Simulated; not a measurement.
SrCuO2

Input file:

```
crystal:
  lattice:
    - [3.574, 0.0, 0.0]
    - [1.787, 8.166, 0.0]
    - [0.0, 0.0, 7.822]
  atoms:
    - { symbol: Sr, position: [0.6686, 0.6628, 0.125] }
    - { symbol: Sr, position: [0.6686, 0.6628, 0.625] }
    - { symbol: Sr, position: [0.3314, 0.3372, 0.375] }
    - { symbol: Sr, position: [0.3314, 0.3372, 0.875] }
    - { symbol: Cu, position: [0.939, 0.122, 0.125], spin: 1.0 }
    - { symbol: Cu, position: [0.939, 0.122, 0.625], spin: -1.0 }
    - { symbol: Cu, position: [0.061, 0.878, 0.375], spin: -1.0 }
    - { symbol: Cu, position: [0.061, 0.878, 0.875], spin: 1.0 }
    - { symbol: O, position: [0.055, 0.89, 0.125] }
    - { symbol: O, position: [0.055, 0.89, 0.625] }
    - { symbol: O, position: [0.945, 0.11, 0.375] }
    - { symbol: O, position: [0.945, 0.11, 0.875] }
    - { symbol: O, position: [0.822, 0.356, 0.125] }
    - { symbol: O, position: [0.822, 0.356, 0.625] }
    - { symbol: O, position: [0.178, 0.644, 0.375] }
    - { symbol: O, position: [0.178, 0.644, 0.875] }
magnetization:
  spin_polarized: true
scf:
  occupations: { method: gaussian, width: 0.02 }
  n_extra_bands: 40
output:
  populations: true
  optics:
    e_range: [0, 8]
    de: 0.1
    sigma: 0.1
    nscf_kmesh: { grid: [12, 4, 6] }
  write_density: true
  write_potential: true
  elf: true
  volumetric_format: npy
hamiltonian:
  hubbard: { sites: [{ species: Cu, l: d, u_eff: 8.0 }] }
  xc: pbe
kpoints:
  mp_grid: { grid: [8, 4, 4] }
```

Run with:

```sh
dft run input.yaml --threads 8 --pin off --max-ram 16384MiB --backend cpu --events-out ev --progress --plain --runs-dir out
```

Below, planes, directions and counts refer to the cell of the magnetic structure (a = 16.33 Å, b = 3.57 Å, c = 7.82 Å, α = 90.00°, β = 90.00°, γ = 90.00°).

Space group Cmcm; Hubbard U of 8 eV on Cu d only; spin-polarised.

Theory: DFT PBE+U, scalar-relativistic, plane waves, PAW.

What will maps of the valence pseudo-density, electron localisation function and spin density show?

Cu–O (1.89 Å): ρ is about 0.76 e/Å³ halfway; the ELF peaks at about 0.85 in the valence shell of O, 0.6 Å from its nucleus, and is about 0.25 at the midpoint: no localised pair shows between them.
Sr–O (2.51 Å): ρ is about 0.25 e/Å³ halfway; the ELF is about 0.10 at the midpoint: a largely ionic contact.
Sr–O (2.58 Å): the density is about 0.22 e/Å³ at the midpoint; the ELF is about 0.10 at the midpoint: a largely ionic contact.
The spin density sits on Cu: +0.5 μB (×4) and −0.5 μB (×4) in one cell of 32 atoms, with smaller moments on O (±0.07 μB): antiferromagnetic in this solution, which needn't be the ground state, with some nearest magnetic neighbours parallel and some opposed. The cell of the calculation (16 atoms) carries 0.0 μB of net spin moment.

Does the calculation give a band gap?

It is gapped, with a Kohn–Sham gap of 1.7 eV on the k-point mesh (the band edges may lie off the mesh, which would make the gap smaller).

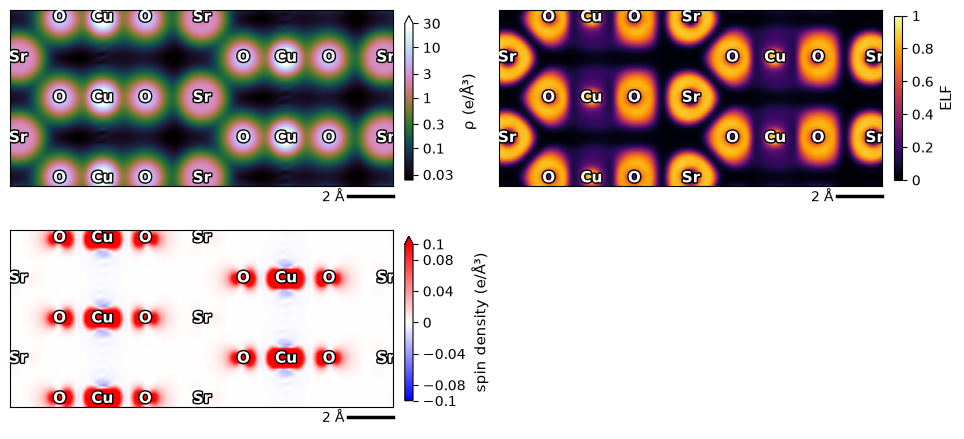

Computed valence pseudo-density, electron localisation function and spin density on the (001) plane of the cell of the magnetic structure, in this order. 

The density is the valence pseudo-density of a PAW calculation; it isn't the true density close to the nuclei.

Run time: the PBE+U single point behind this (16 atoms in its input) took 26 min (wall time) on 8 threads of Arm Neoverse V2, with a peak memory of 9.5 GiB. The host was shared with other jobs. The program was a development build.
